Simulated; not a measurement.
A series of calculations on SnO2

### Relaxation

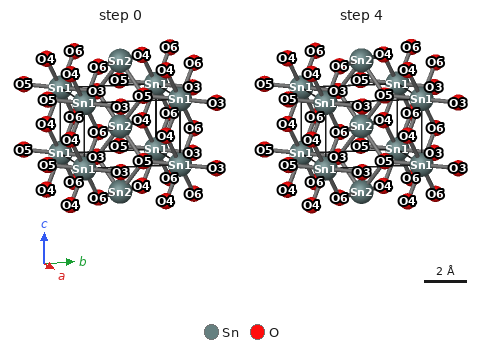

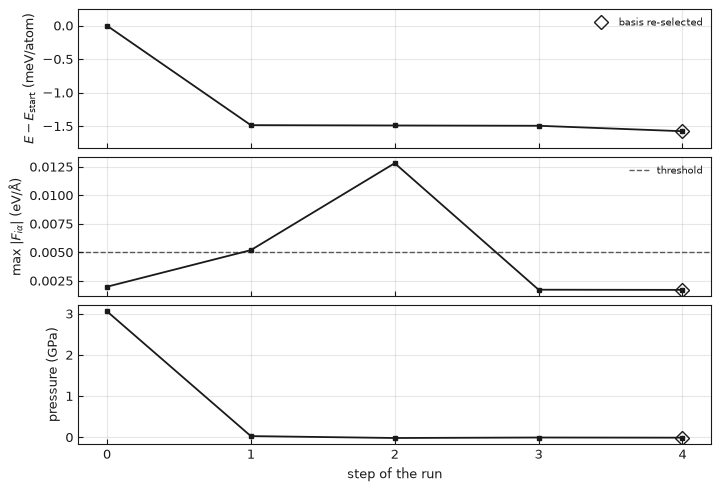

First and last geometry of a relaxation of a crystal of SnO$_{2}$ (set up in P4_2/mnm), with the history of the run. A ball-and-stick model of the cell of the calculation, seen slightly off an axis.

These are results of DFT r2SCAN, scalar-relativistic, plane waves, PAW, not measurements. Set-up: plane-wave cutoff 500 eV; k-point mesh 6 × 6 × 8; occupations gaussian; smearing width 0.02 eV; no spin polarisation; cell and atoms relaxed; force threshold 0.005 eV/Å; at most 80 steps.

Question: What do the curves and the structures tell?

Answer: It converged. The energy falls by 1.6 meV per atom in 3 accepted moves (4 points after the start). The largest force component goes from 0.002 to 0.0017 eV/Å. Pressure: 3.06 GPa at the start and −0.01 GPa at the end. At 1 point the geometry stayed and the basis and grid were re-selected for the new cell (energy shift of 0.1 meV per atom at most each time). No atom moves by more than 0.005 Å relative to the cell. The drawn cell changes as follows: a = b 4.737 → 4.760 Å (+0.5 %), c 3.186 → 3.201 Å (+0.4 %); the volume changes by +1.4 %. Among the contacts that change: Sn1–O3 2.048 → 2.059 Å, Sn1–O4 2.058 → 2.066 Å. The space group stays P4_2/mnm (No. 136). The run took 31 s on 1 thread of Intel(R) Xeon(R) 6975P-C (Granite Rapids), with other jobs on the host, peak memory 0.6 GiB.

### Scan

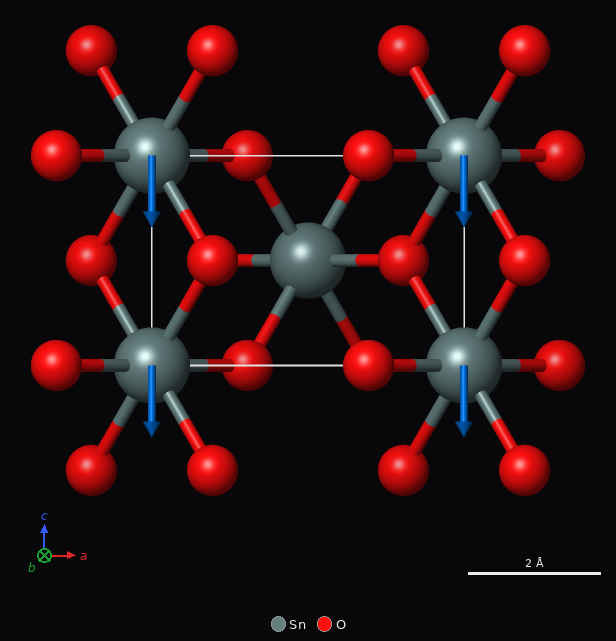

Crystalline SnO2 (P4_2/mnm): Sn1 (one in each cell of 6 atoms) is moved towards the nearest copy of atom 1 (Sn) at 3.201 Å, all else fixed. The picture shows the reference cell. The blue arrows give the direction of positive displacement. The picture is a ball-and-stick view of the cell of the calculation, seen along the b axis.

These are results of DFT r2SCAN, scalar-relativistic, plane waves, PAW, not measurements. Set-up: plane-wave cutoff 500 eV; k-point mesh 6 × 6 × 8; occupations gaussian; smearing width 0.05 eV; no spin polarisation. Energies (free energies at the smearing named) are counted from the relaxed crystal.

Input
```yaml
crystal:
  lattice:
    - [4.7602164794, 0.0, 0.0]
    - [0.0, 4.7602164794, 0.0]
    - [0.0, 0.0, 3.2005650981]
  atoms:
    - { symbol: Sn, position: [0.0, 0.0, 0.0] }
    - { symbol: Sn, position: [0.5, 0.5, 0.5] }
    - { symbol: O, position: [0.3058934983, 0.3058934983, 0.0] }
    - { symbol: O, position: [0.1941065017, 0.8058934983, 0.5] }
    - { symbol: O, position: [0.6941065017, 0.6941065017, 0.0] }
    - { symbol: O, position: [0.8058934983, 0.1941065017, 0.5] }
basis:
  ecutwfc: 500
kpoints:
  mp_grid: { grid: [6, 6, 8] }
hamiltonian:
  xc: r2scan
scf:
  occupations: { method: gaussian, width: 0.05 }
output:
  forces: true
  stress: true
  eigenvalues: true
  write_density: true
  write_potential: true
  elf: true
  volumetric_format: npy
```

Run as
```bash
dft run input.yaml --threads 1 --pin off --max-ram 2560MiB --backend cpu --events-out ev --progress --plain --runs-dir out
```

**Give the energy at each point (the displacement: −0.1000, −0.0750, −0.0500, −0.0250, 0.0000, 0.0125, 0.0250, 0.0375, 0.0500, 0.0625, 0.0750, 0.0875, 0.1000 Å).**

```csv
displacement (Å),energy change (meV/cell)
−0.1000,100.0
−0.0750,56.0
−0.0500,24.8
−0.0250,6.2
0.0000,0.0
0.0125,1.5
0.0250,6.2
0.0375,13.9
0.0500,24.8
0.0625,38.8
0.0750,56.0
0.0875,76.4
0.1000,100.0
```

Points that are alike by symmetry were computed once.

The lowest computed point lies at the displacement 0.00 Å (0.0 meV/cell). At the ends of the scan the energy is 100.0 meV/cell (−0.10 Å) and 100.0 meV/cell (0.10 Å). A fit over the points gives a curvature at zero of about 20 eV/Å². The well is symmetric. At the highest point the shortest interatomic distance is 1.99 Å, against 2.06 Å in the reference. The distortion takes the space group from P4_2/mnm to Cmm2.

### Scan

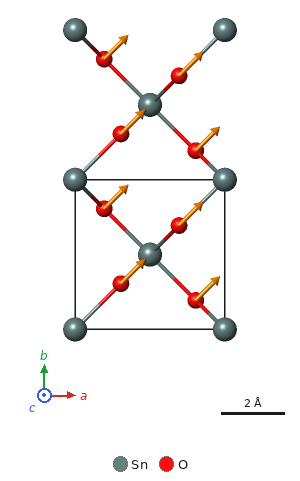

Energy scan for solid SnO2 (P4_2/mnm), in which the whole O sublattice is shifted rigidly, towards the nearest copy of atom 5 (O) at 2.613 Å, all else fixed. The picture shows the reference cell. The orange arrows give the direction of positive displacement. A ball-and-stick model of the cell of the calculation, repeated 1 × 2 × 3 with one cell outlined, seen along the c axis.

Computed with DFT r2SCAN, scalar-relativistic, plane waves, PAW. (plane-wave cutoff 500 eV; k-point mesh 6 × 6 × 8; occupations gaussian; smearing width 0.05 eV; no spin polarisation). Energies (free energies at the smearing named) are counted from the relaxed crystal.

The input:

The input is the one shown above.

Q: Predict the energy profile (the displacement: −0.5000, −0.3750, −0.2500, −0.1250, 0.0000, 0.0625, 0.1250, 0.1875, 0.2500, 0.3125, 0.3750, 0.4375, 0.5000 Å).

A:
| displacement (Å) | E − E(ref) (eV/cell) |
| --- | --- |
| −0.5000 | 5.61 |
| −0.3750 | 2.65 |
| −0.2500 | 1.03 |
| −0.1250 | 0.24 |
| 0.0000 | 0.00 |
| 0.0625 | 0.06 |
| 0.1250 | 0.24 |
| 0.1875 | 0.55 |
| 0.2500 | 1.03 |
| 0.3125 | 1.71 |
| 0.3750 | 2.65 |
| 0.4375 | 3.92 |
| 0.5000 | 5.61 |

Points that are alike by symmetry were computed once.

Of the computed points the lowest is at the displacement 0.00 Å, 0.00 eV/cell. A fit over the points gives a curvature at zero of about 30 eV/Å² per cell. The well is symmetric. At the highest point the shortest interatomic distance is 1.56 Å, against 2.06 Å in the reference. The distortion takes the space group from P4_2/mnm to Amm2.

As a plot (hollow markers are points alike by symmetry):

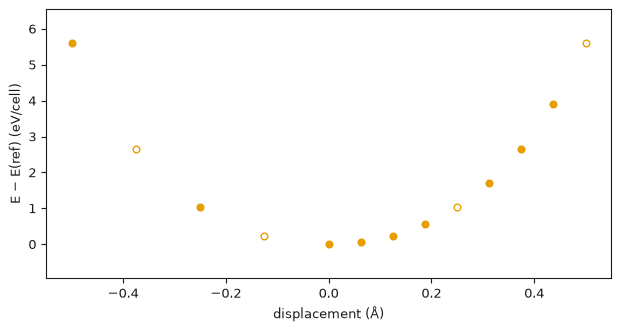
